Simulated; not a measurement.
Input file:

```
crystal:
  lattice:
    - [4.1808356068, 0.0, 0.0]
    - [0.0, 4.1808356068, 0.0]
    - [0.0, 0.0, 4.1808356068]
  atoms:
    - { symbol: W, position: [0.5, 0.5, 0.0] }
    - { symbol: W, position: [0.0, 0.5, 0.5] }
    - { symbol: W, position: [0.5, 0.0, 0.5] }
    - { symbol: "N", position: [0.5, 0.5, 0.5] }
    - { symbol: "N", position: [0.5, 0.0, 0.0] }
    - { symbol: "N", position: [0.0, 0.5, 0.0] }
    - { symbol: "N", position: [0.0, 0.0, 0.5] }
basis:
  ecutwfc: 420
kpoints:
  mp_grid: { grid: [8, 8, 8] }
hamiltonian:
  xc: pbesol
scf:
  occupations: { method: gaussian, width: 0.1 }
output:
  forces: true
  stress: true
  eigenvalues: true
  write_density: true
  write_potential: true
  elf: true
  volumetric_format: npy
relax:
  adjacent_minimum: "off"
  f_tol: 0.005
  max_steps: 80
  cell: { stress_tol: 0.05 }
```

Command:

```sh
dft run input.yaml --threads 2 --pin off --max-ram 7168MiB --backend cpu --events-out ev --progress --plain --runs-dir out
```

Below, planes, directions and counts refer to the conventional cell (a = 4.18 Å, b = 4.18 Å, c = 4.18 Å, α = 90.00°, β = 90.00°, γ = 90.00°).

The fields are those of the relaxed geometry.

Space group Pm-3m.

The calculation used DFT PBEsol, scalar-relativistic, plane waves, PAW.

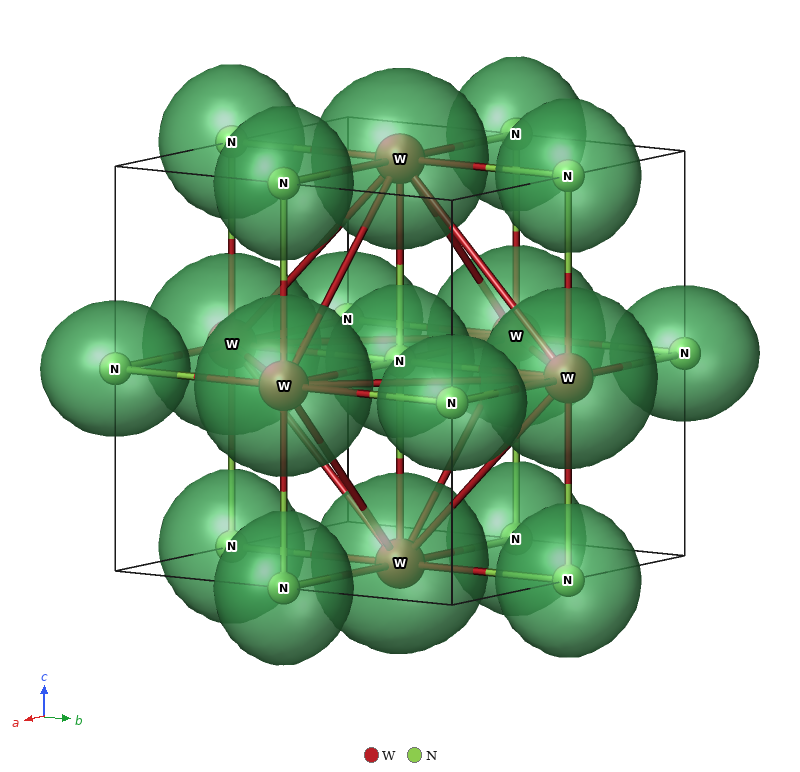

W3N4. Isosurface of the valence pseudo-density at 1 e/Å³ (green), seen at an oblique angle. Sticks mark near contacts.

The density is the valence pseudo-density of a PAW calculation; it isn't the true density close to the nuclei.

Question: How is the density connected at this value?

Answer: At this value the density breaks into separate islands; it holds about 65 % of the electrons treated as valence (semicore included). It bridges none of the near contacts. It is pinched off along the shortest W–N (2.09 Å) and W–W (2.96 Å) contacts. On the grid the lowest density along these lines, outside the cores, is 0.71 e/Å³ (W–N, 2.09 Å) and 0.31 e/Å³ (W–W, 2.96 Å).

Question: Does the calculation make it a metal, or give it a gap?

Answer: It has no gap at the Fermi level in this calculation; for some compounds with open d or f shells that is a failure of the functional, or of the magnetic order tried, and not a property.

A run of the PBEsol cell relaxation behind this (7 atoms in its input) took 14 s of wall time on 2 threads of Arm Neoverse V1, with a peak memory of 0.39 GiB. The host was shared, and the program was a development build.
